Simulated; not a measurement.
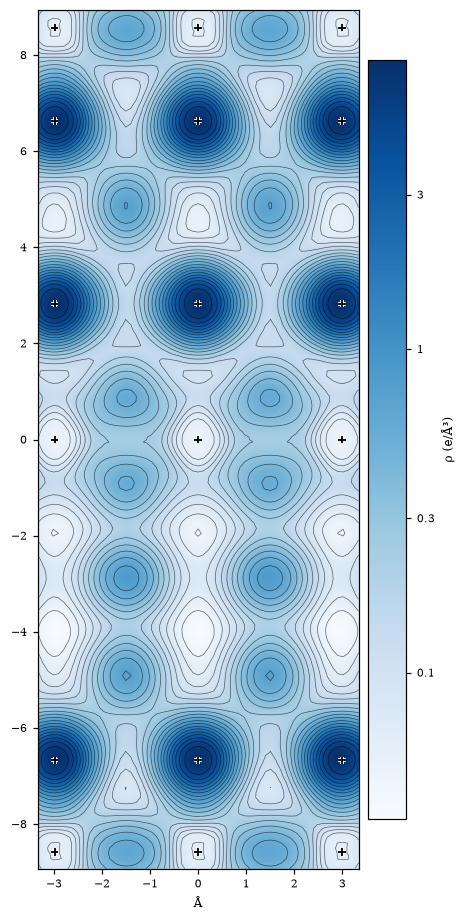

The valence pseudo-density on a plane through atoms (crosses mark nuclei in the plane).

These are results of DFT LDA, scalar-relativistic, plane waves, PAW, not measurements.

Candidates:
A. BN, a = 3.58 Å, b = 3.58 Å, c = 3.58 Å, α = 90.00°, β = 90.00°, γ = 90.00°. Space group F-43m; a structure from a database of computed crystals, not necessarily the ambient phase.
B. C, a = 2.48 Å, b = 2.48 Å, c = 4.14 Å, α = 90.00°, β = 90.00°, γ = 120.00°. Space group P6₃/mmc.
C. Al₂O₃, a = 2.99 Å, b = 2.99 Å, c = 17.15 Å, α = 90.00°, β = 90.00°, γ = 120.00°. Space group R3m; a structure from a database of computed crystals, not necessarily the ambient phase.

Q: Which system is this?

A: Candidate C: Al₂O₃ on the (100) plane of the conventional cell, which holds Al and O. Al–O (1.91 Å): ρ is about 0.59 e/Å³ halfway. Al–O (1.94 Å): ρ is about 0.56 e/Å³ halfway.

Wall time of the runs: LDA cell relaxation (2 runs, 2 to 4 atoms), 2.8 to 4.2 s each on one thread; LDA single point (5 atoms), 21 s on 2 threads. They ran on various Arm Neoverse and Intel Xeon processors. This isn't a like-for-like benchmark. The hosts were shared with other jobs. The program was a development build.
